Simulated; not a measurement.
System: MoS₂, space group R-3m (No. 166).

The given structure:
```
CELL_PARAMETERS angstrom
1.56673 0.90455 5.95890
-1.56673 0.90455 5.95890
0.00000 -1.80910 5.95890
ATOMIC_POSITIONS crystal
Mo 0.00000 0.00000 0.00000
S 0.75633 0.75633 0.75633
S 0.24367 0.24367 0.24367
```

How it was computed, with an electronic-structure code: all atoms of one element of a crystal moved along a line, all else fixed, by plane-wave density functional theory with PAW datasets, free energies less that of the undisturbed cell; scalar-relativistic. Level: PBE with D3(BJ), no spin polarisation.

```json
{"setting": "wave cutoff", "value": "420 eV"}
{"setting": "k mesh", "value": "18×18×18"}
{"setting": "occupations", "value": "Gaussian"}
{"setting": "smearing width", "value": "0.15 eV"}
{"setting": "k shift", "value": "(0, 0, 0) (mesh steps)"}
{"setting": "start", "value": "relaxed"}
{"setting": "moved element", "value": "Mo"}
{"setting": "direction", "value": "(0, -0.7485, 0.6632) (Cartesian unit vector)"}
```

The points at displacement −0.15, −0.05, 0.1 and 0.2 follow from computed ones by symmetry.

What does the calculation give for the energy change against displacement? The displacement takes the values −0.200, −0.150, −0.100, −0.050, 0.000, 0.050, 0.100, 0.125, 0.150, 0.175, 0.200 Å.

The energy rises on both sides of the starting structure, which is therefore the lowest of these points. The energy change is 0.3033 eV/cell at displacement −0.200 Å and 0.3033 eV/cell at 0.200 Å; the lowest computed point is at displacement 0.000 Å (0.0000 eV/cell), in a single well. The harmonic force constant k (E = k x²/2 near the start) is 13.9 eV/Å².

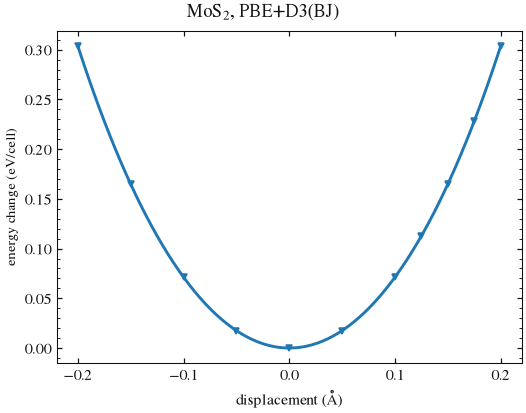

Cost: 7 of the runs behind this (PBE+D3(BJ) single point; inputs of 3 atoms) needed 11 to 32 s of wall time each (median 29 s), on one thread of AMD EPYC 9R45 (Zen 5). Launch command: `dft run input.yaml --threads 1 --pin off --max-ram 2560MiB --backend cpu --events-out ev --progress --plain --runs-dir out`. The hosts were shared with other jobs. The program was a development build.
